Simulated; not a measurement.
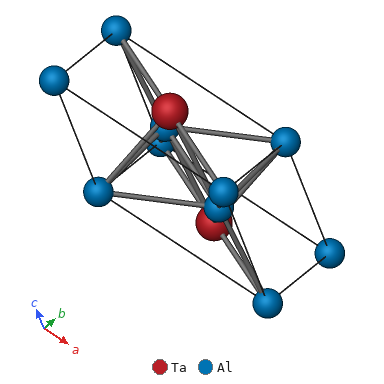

System: TaAl₃, space group I4/mmm (No. 139). The picture shows the cell.

Input file:
```
crystal:
  lattice:
    - [-1.8984199931, 1.8984199931, 4.2220893278]
    - [1.8984199931, -1.8984199931, 4.2220893278]
    - [1.8984199931, 1.8984199931, -4.2220893278]
  atoms:
    - { symbol: Ta, position: [0.5, 0.5, 0.0] }
    - { symbol: Al, position: [0.0, 0.0, 0.0] }
    - { symbol: Al, position: [0.75, 0.25, 0.5] }
    - { symbol: Al, position: [0.25, 0.75, 0.5] }
basis:
  ecutwfc: 420
kpoints:
  mp_grid: { grid: [16, 16, 16] }
hamiltonian:
  xc: lda
scf:
  occupations: { method: fermi_dirac, width: 0.15 }
output:
  forces: true
  stress: true
  eigenvalues: true
elastic:
  mode: relaxed_ion
  amplitude: 0.005
  stencil: two_point
```

Launched with:
```bash
dft run input.yaml --threads 1 --pin off --max-ram 3072MiB --backend cpu --events-out ev --progress --plain --runs-dir out
```

Computed with an electronic-structure code: elastic stress-strain coefficients at zero temperature from small strains of the given cell, Voigt order xx yy zz yz xz xy, Cartesian axes of the cell vectors; plane waves with PAW datasets, Γ-centred k mesh. Level: LDA, no spin polarisation.

wave cutoff 420 eV; k mesh 16×16×16; occupations Fermi–Dirac; smearing width 0.15 eV; ions relaxed; strain amplitude 0.005.

What does the calculation give for the Young's modulus as a function of direction in the xy, xz and yz planes?

Over all directions E runs from 220 to 319 GPa, a ratio of 1.45. E is 220 GPa along x, 220 GPa along y and 278 GPa along z, and 285 GPa along the body diagonal x + y + z. The Hill averages are K = 144 GPa and G = 112 GPa, Poisson's ratio 0.19; K/G = 1.28, below Pugh's empirical 1.75, a sign of brittle behaviour.

Stiffness matrix C (GPa), Voigt order:
```csv
,xx,yy,zz,yz,xz,xy
xx,267.8,107.0,61.6,0.0,0.0,0.0
yy,107.0,267.8,61.6,0.0,0.0,0.0
zz,61.6,61.6,297.8,0.0,0.0,0.0
yz,0.0,0.0,0.0,112.6,0.0,0.0
xz,0.0,0.0,0.0,0.0,112.6,0.0
xy,0.0,0.0,0.0,0.0,0.0,147.0
```

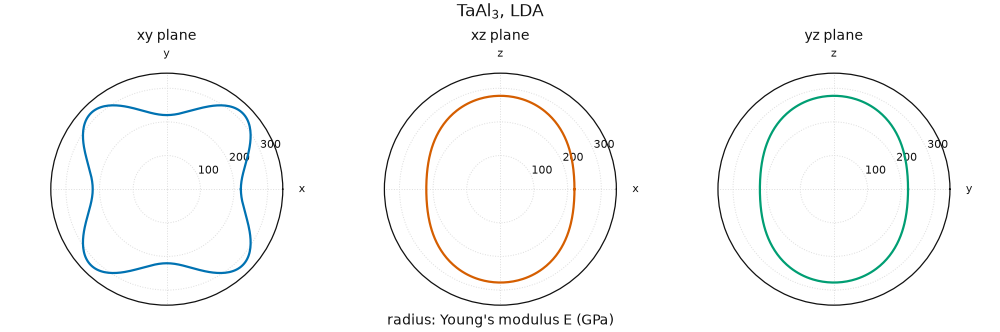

Keep in mind: metal sensitive to the k mesh.

The LDA elastic-constant run behind this (4 atoms in its input) needed 8.2 min on one thread of Intel Xeon Platinum 8375C (Ice Lake), with a peak memory of 1.2 GiB. The host was shared, so the time is rough. The program was a development build.
